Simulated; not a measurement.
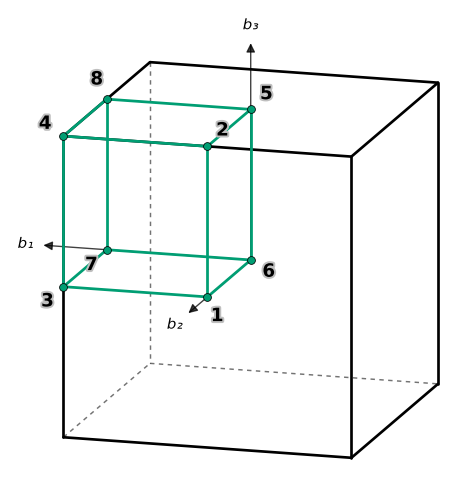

Crystal: ZrO2, the end point of a relaxation with DFT, PBEsol, plane waves, PAW. The first Brillouin zone of a primitive orthorhombic lattice (oP; extended symbol oP1) is drawn with its special points numbered. The drawing is computed from the coordinates (standard cell, symmetry found to 0.002 Å).

a = 5.257 Å, b = 5.050 Å, c = 5.070 Å, α = 90.00°, β = 90.00°, γ = 90.00°.

Labels and path follow the convention of Hinuma et al. (2017), as computed by seekpath; the arrows show the directions of the reciprocal primitive vectors b₁, b₂, b₃, in which coordinates are given.

Q: Give the label and coordinates of each numbered point.

A:
| no. | label | coordinates |
| --- | --- | --- |
| 1 | Y | (0, 1/2, 0) |
| 2 | T | (0, 1/2, 1/2) |
| 3 | S | (1/2, 1/2, 0) |
| 4 | R | (1/2, 1/2, 1/2) |
| 5 | Z | (0, 0, 1/2) |
| 6 | Γ | (0, 0, 0) |
| 7 | X | (1/2, 0, 0) |
| 8 | U | (1/2, 0, 1/2) |

Cost: the PBEsol relaxation behind this (12 atoms in its input) needed 9.5 s of wall time on one NVIDIA H100 GPU, with 2 threads of AMD EPYC 7R13 (Zen 3). The host was shared, so the time is rough. The program was a development build.
